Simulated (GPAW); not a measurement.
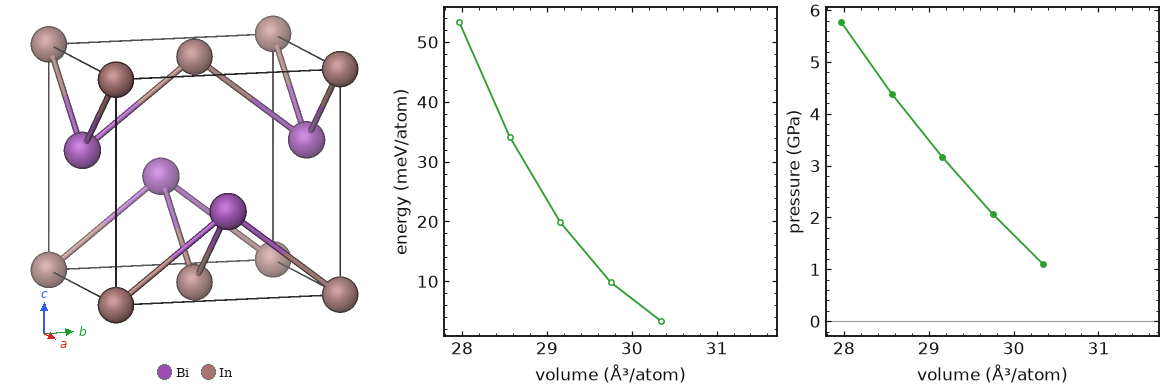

The picture above shows the energy and pressure against volume for InBi, space group P4/nmm (No. 129). The conventional cell is drawn beside the plot.

Cell as given: a = 4.959 Å, b = 4.959 Å, c = 4.840 Å, α = 90.00°, β = 90.00°, γ = 90.00°; 4 atoms.

Calculation (GPAW 26.7.0): PAW DFT in plane waves, on a grid or in atomic orbitals, no spin polarisation; energies at scaled volumes of the given cell, shape and fractions fixed, counted from the fit's minimum, third-order Birch-Murnaghan fit. Level: PBE.

k mesh 4×4×4; occupations Fermi–Dirac; smearing width 0.05 eV; potentials JTH PAW 2.0; wave cutoff 600 eV; program settings basis pw.

The points at volume 30.94 Å³/atom and 31.54 Å³/atom are left out of the plot. What values does the calculation give there?

```
volume (Å³/atom)  energy (meV/atom)  pressure (GPa)
           30.94               0.29            0.23
           31.54               0.39           -0.54
```

Caveats: coarse k mesh; outside data set cut short; spin-orbit coupling left out, heavy elements; the atomic fractions, and in a volume scan the shape, are frozen while scaling, which makes layered, chain and framework solids too stiff.

Cost: the PBE equation of state behind this (4 atoms in its input) took 5.5 min (wall time) on one thread of Arm Neoverse V2. The host was shared with other jobs.
